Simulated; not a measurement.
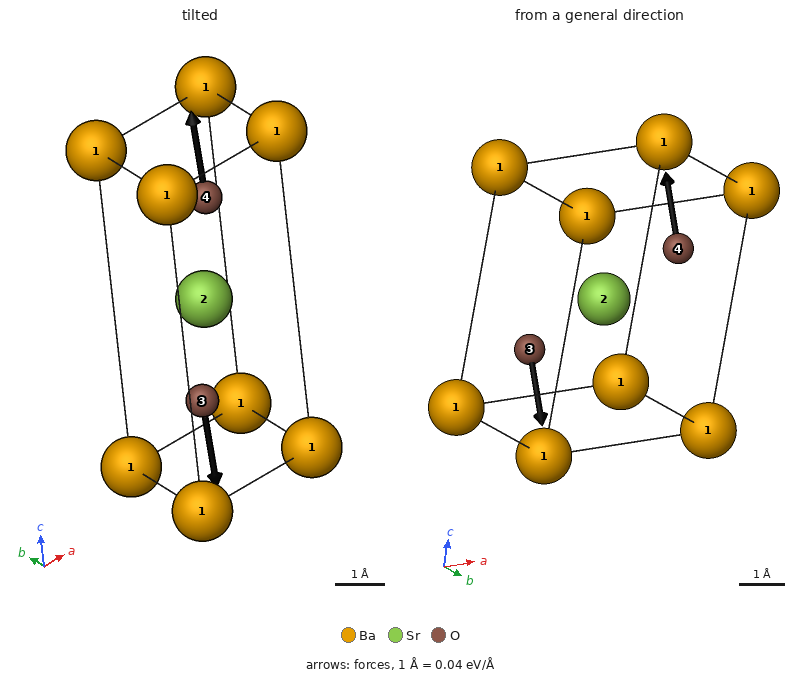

The crystal in a spheres-only representation, seen slightly off an axis and from a general direction. The wireframe shows the cell (the run's own, in a reduced setting). The arrows are the computed forces on the atoms.

System: BaSrO2. Calculation details: DFT, HSE06, plane waves, PAW; E_cut = 420 eV, k-points about 0.33 Å⁻¹ apart, no spin polarisation.

**Would an optimiser stop at this geometry?**

No. The atoms still feel forces of up to about 0.064 eV/Å, above a usual threshold of 0.01 to 0.03 eV/Å.

**Where does the largest force act?**

O3 and O4, about 0.064 eV/Å.

The model was built from a structure listed in the Materials Project. The cell was then strained or its atoms displaced on purpose. A calculation with the program used it as input.

Run time: the HSE06 single point behind this (4 atoms in its input) took 5.4 min (wall time) on 4 threads of Intel Xeon at 2.7 GHz, with a peak memory of 3.6 GiB. The host was shared, and the program was a development build.
